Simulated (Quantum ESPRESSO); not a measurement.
## Energy of PbS along an even scaling of the cell

System: PbS (Fm-3m, 2 atoms in the cell).
Method: Kohn-Sham DFT of a periodic cell, rev-vdW-DF2, PseudoDojo 0.4.1 SR PBE standard, no spin polarisation (Quantum ESPRESSO 7.5).

The 7 runs differ only in the geometry, by an even scaling of the cell at fixed fractional positions. The structure derives from an entry of the Crystallography Open Database.

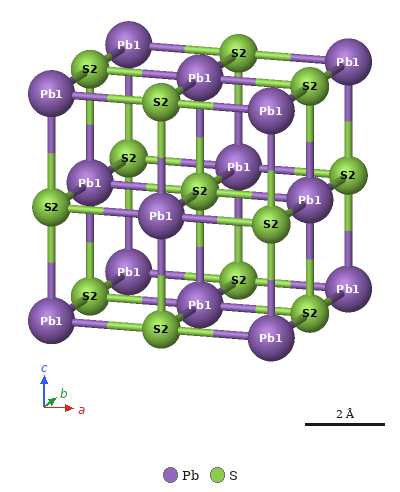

Figure 1. The structure of run 4 (ball-and-stick view of the cell 4 times as large as that of the calculation, set on its symmetry axes, seen slightly off an axis; atoms are numbered from 1 in the order of the input).

**Input of run 4**
```
&CONTROL
  calculation = 'scf'
  prefix = 'pwscf'
  outdir = './tmp'
  pseudo_dir = './pseudo'
  tprnfor = .true.
  tstress = .true.
  disk_io = 'nowf'
/
&SYSTEM
  ibrav = 0
  nat = 2
  ntyp = 2
  ecutwfc = 56
  nbnd = 16
  input_dft = 'vdw-df2-b86r'
  occupations = 'smearing'
  smearing = 'fd'
  degauss = 0.00367493
/
&ELECTRONS
  conv_thr = 4d-10
  electron_maxstep = 120
  mixing_beta = 0.5
/
ATOMIC_SPECIES
Pb   207.2000 Pb.upf
S     32.0600 S.upf
CELL_PARAMETERS angstrom
   0.0000000000    2.9657500000    2.9657500000
   2.9657500000    0.0000000000    2.9657500000
   2.9657500000    2.9657500000    0.0000000000
ATOMIC_POSITIONS crystal
Pb     0.0000000000    0.0000000000    0.0000000000
S      0.5000000000    0.5000000000    0.5000000000
K_POINTS automatic
8 8 8 0 0 0
```

Command:
```bash
OMP_NUM_THREADS=1 pw.x -in pw.in > pw.out
```

Lattice vectors (Å) and fractional positions of run 4:
```
   0.000000    2.965750    2.965750
   2.965750    0.000000    2.965750
   2.965750    2.965750    0.000000
Pb  0.000000  0.000000  0.000000
S   0.500000  0.500000  0.500000
```

Run 2 differs from it as follows:
```diff
-   0.0000000000    2.9657500000    2.9657500000
-   2.9657500000    0.0000000000    2.9657500000
-   2.9657500000    2.9657500000    0.0000000000
+   0.0000000000    2.9256673838    2.9256673838
+   2.9256673838    0.0000000000    2.9256673838
+   2.9256673838    2.9256673838    0.0000000000
```

**Results, with one run withheld**

| run | volume per atom (Å³) | free energy per atom, from the lowest run given (meV) | pressure (GPa) | gap on the mesh (eV) |
| --- | --- | --- | --- | --- |
| 1 | 24.521 | 33.44 | 5.45 | 0.11 |
| 2 | 25.042 | ? | ? | ? |
| 3 | 25.564 | 7.92 | 2.47 | 0.27 |
| 4 | 26.086 | 1.97 | 1.19 | 0.35 |
| 5 | 26.607 | 0.00 | 0.03 | 0.41 |
| 6 | 27.129 | 1.61 | −1.01 | 0.48 |
| 7 | 27.651 | 6.44 | −1.95 | 0.53 |

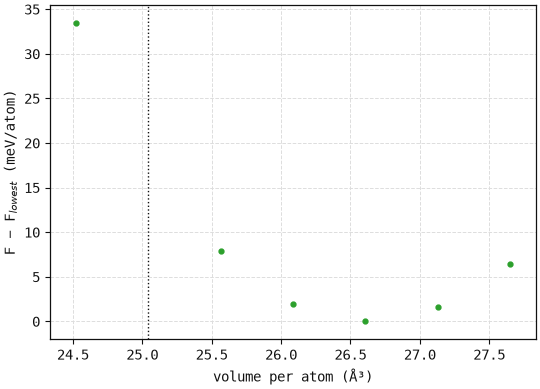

Figure 2. Free energy per atom of the runs given; the dotted line marks run 2.

What should run 2 give?

A cubic polynomial in V^(−2/3) (the Birch–Murnaghan form), fitted to the 6 runs given, misses them by at most 0.01 meV per atom. With x = V^(−2/3) − 0.11329 Å⁻², it reads F = 1.0794 + 1895.1 x + 8.3259e+05 x² + 7.8391e+05 x³ (meV per atom). At run 2 it gives 18.26 meV per atom, and the run itself gives 18.26. The slope of the fit gives a pressure −dF/dV of 3.90 GPa there, and the run prints 3.89 GPa. The fit has its minimum at 26.626 Å³ per atom, where V d²F/dV² gives 55.8 GPa: the bulk modulus at this level, since symmetry fixes the shape and the positions. The gap on the mesh goes, without turning, from 0.11 eV in run 1 to 0.53 eV in run 7; run 2 has 0.20 eV. These are gaps of this functional on this mesh, which can miss the band edges; they aren't the measured gap.

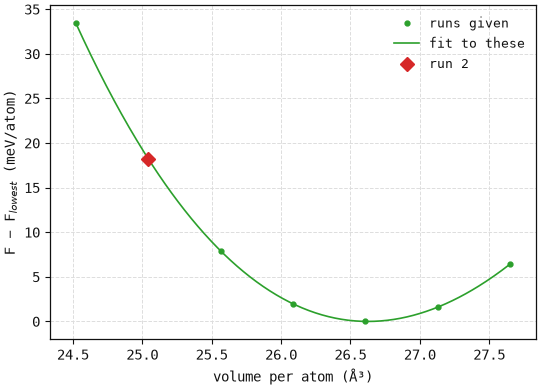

Figure 3. The fit and the withheld run.

**Some lines of the output (run 2)**
```
[...]
     number of k points=    29  Fermi-Dirac smearing, width (Ry)=  0.0037
     total energy              =    -162.95881286 Ry
     total energy              =    -162.98862061 Ry
     total energy              =    -162.99132549 Ry
     total energy              =    -162.99137179 Ry
     total energy              =    -162.99137150 Ry
     total energy              =    -162.99137238 Ry
     total energy              =    -162.99137249 Ry
     total energy              =    -162.99137250 Ry
     the Fermi energy is     9.4025 ev
!    total energy              =    -162.99137250 Ry
     The total energy is F=E-TS. E is the sum of the following terms:
     Computing stress (Cartesian axis) and pressure
          total   stress  (Ry/bohr**3)                   (kbar)     P=       38.90
```

Notes: Also noted for this run: potentials made for another functional. Points of doubt noted for this run: potentials made for another functional. Spin–orbit coupling is left out, which matters for Pb.

Run times: 7 timed runs behind this (rev-vdW-DF2 single point; inputs of 2 atoms) took 1.8 to 2 min of wall time each (median 1.9 min), on one thread of Intel Xeon Platinum 8259CL (Skylake/Cascade Lake). The hosts were shared with other jobs.
